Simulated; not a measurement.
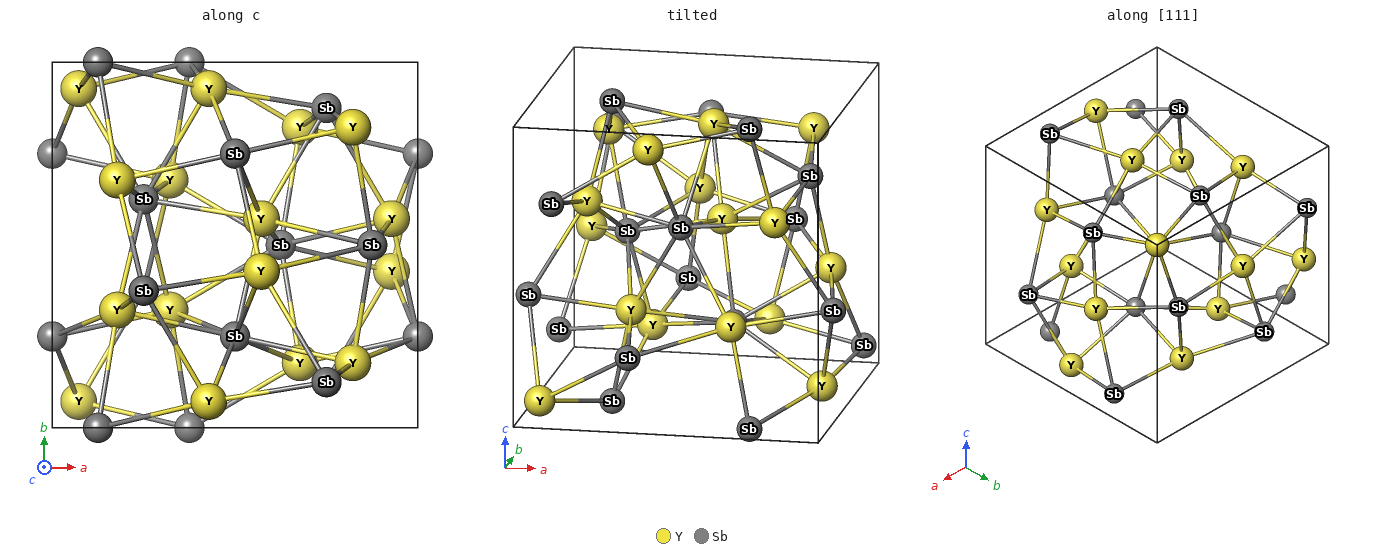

The image is a ball-and-stick drawing of a crystal, viewed along the c axis, slightly off an axis and along [111]. The conventional unit cell is outlined; an atom on or near a face, edge or corner is repeated at each equivalent position.

Size of the cell: a = 9.207 Å, b = 9.207 Å, c = 9.207 Å, α = 90.00°, β = 90.00°, γ = 90.00°.

**Read off the composition.**

Y4Sb3. The cell holds 16 Y, 12 Sb, counting shared atoms by their share.

**Which Bravais lattice does it have?**

Body-centred cubic.

**What does the coordination shell of Y look like?**

Six Sb in a distorted octahedral arrangement at about 3.1 to 3.3 Å.

**Does the bonding give isolated units, chains, sheets or a framework?**

The bonds build a three-dimensional framework.

It goes back to a structure as deposited in the Crystallography Open Database. What is shown is the relaxed result from DFT PBE, scalar-relativistic, plane waves, PAW.

The PBE cell relaxation behind this (14 atoms in its input) took 7.2 min (wall time) on one thread of Arm Neoverse V2, with a peak memory of 0.94 GiB. The host was shared, and the program was a development build.
